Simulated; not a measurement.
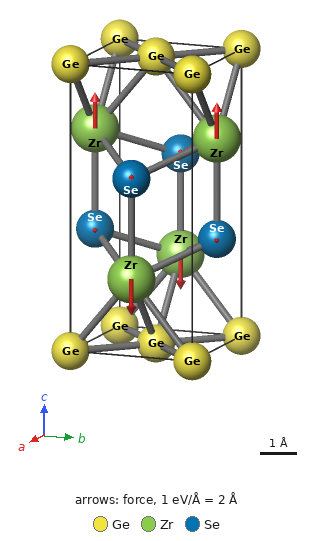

Starting geometry of crystalline ZrGeSe (set up in P4/nmm) with the computed forces as red arrows. The picture is a ball-and-stick view of the cell of the calculation, seen slightly off an axis.

Method: DFT, PAW plane waves, PBE.

Input
```yaml
crystal:
  lattice:
    - [3.678039, 0.0, 0.0]
    - [0.0, 3.678039, 0.0]
    - [0.0, 0.0, 8.21329]
  atoms:
    - { symbol: Ge, position: [0.0, 0.0, 0.0] }
    - { symbol: Ge, position: [0.5, 0.5, 0.0] }
    - { symbol: Zr, position: [0.0, 0.5, 0.268] }
    - { symbol: Zr, position: [0.5, 0.0, 0.732] }
    - { symbol: Se, position: [0.0, 0.5, 0.618] }
    - { symbol: Se, position: [0.5, 0.0, 0.382] }
  symmetry: { tolerance: 0.0003 }
kpoints:
  mp_grid: { grid: [5, 5, 3], shift: [0.5, 0.5, 0.5] }
magnetization:
  spin_polarized: false
scf:
  occupations: { method: fermi_dirac }
hamiltonian:
  pseudopotentials: { kind: paw }
  xc: pbe
basis:
  ecutwfc: 420
output:
  forces: true
  stress: true
  eigenvalues: true
  write_density: true
  write_potential: true
  elf: true
  volumetric_format: npy
relax:
  max_steps: 40
  cell: {}
```

Run as
```bash
dft run input.yaml --threads 1 --pin off --max-ram 2560MiB --backend cpu --events-out ev --progress --plain --runs-dir out
```

**What follows when this structure is relaxed?**

It isn't relaxed: the largest force vector, on Zr atoms, is 0.52 eV/Å. The atoms end up moving mostly along the starting forces (cosine between the two patterns 0.93). The largest moves relative to the cell, 0.065 Å, are those of Zr3 and Zr4. Zr3 goes along −c. Largest moves by element: Zr 0.065 Å, Se 0.036 Å. Ge stays in place. The drawn cell changes as follows: a = b 3.678 → 3.715 Å (+1.0 %), c 8.213 → 8.467 Å (+3.1 %); the volume changes by +5.1 %. Some distances before and after: Zr3–Se5 2.875 → 3.065 Å, Zr3–Se6 2.764 → 2.809 Å, Ge1–Ge2 2.601 → 2.627 Å, Ge1–Zr3 2.868 → 2.882 Å. The space group stays P4/nmm (No. 129). After 4 accepted moves (6 points after the start) the energy has fallen by 20.3 meV per atom. The largest force component goes from 0.52 to 0.0035 eV/Å. The pressure goes from 5.52 to 0.01 GPa. The line search rejected the trial step at point 3 of the run, counted from 0. At 1 point the geometry stayed and the basis and grid were re-selected for the new cell (energy shift of 0.2 meV per atom at most each time). The run took 44 s on 1 thread of Arm Neoverse V1, on a shared host, peak memory 0.43 GiB.
